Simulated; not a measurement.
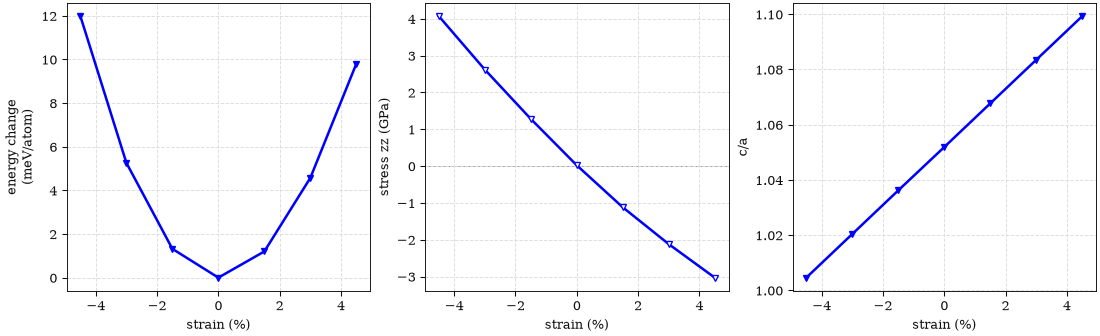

Plotted: energy change, stress zz and c/a against strain for CaGaSi, space group P-6m2 (No. 187).

Cell as given: a = 4.149 Å, b = 4.149 Å, c = 4.365 Å, α = 90.00°, β = 90.00°, γ = 120.00°; 3 atoms.

Calculation: energy, stress and cell of a relaxed crystal along a series of strains, atoms and what the cell freedom names relaxed within the symmetry; stress is positive in compression; plane waves with PAW datasets, Γ-centred k mesh; energies extrapolated to zero smearing. Level: PBE, no spin polarisation.

- wave cutoff: 420 eV
- k mesh: 12×12×10
- occupations: Gaussian
- smearing width: 0.1 eV
- strain kind: stretch along c with a and b held
- cell freedom: cell held, only c stretched

> Does the undistorted structure sit at the bottom of the curve?

Yes: the energy rises on both sides of the starting structure, which is therefore a minimum along this path.

> Read off the course of the stress zz.

It falls from 4.07 GPa at strain −4.5 % to −3.03 GPa at 4.5 %, and changes sign near 0.0 %.

The computed values:

| strain (%) | energy change (meV/atom) | stress zz (GPa) | c/a |
| --- | --- | --- | --- |
| −4.5 | 11.98 | 4.07 | 1.0046 |
| −3.0 | 5.26 | 2.62 | 1.0204 |
| −1.5 | 1.32 | 1.28 | 1.0362 |
| 0.0 | 0.00 | 0.02 | 1.0519 |
| 1.5 | 1.20 | −1.12 | 1.0677 |
| 3.0 | 4.57 | −2.12 | 1.0835 |
| 4.5 | 9.80 | −3.03 | 1.0993 |

Run times: 7 timed runs behind this (PBE single point; inputs of 3 atoms) needed 9.4 to 21 s of wall time each (median 20 s), on one thread (processor not recorded). The program was a development build.
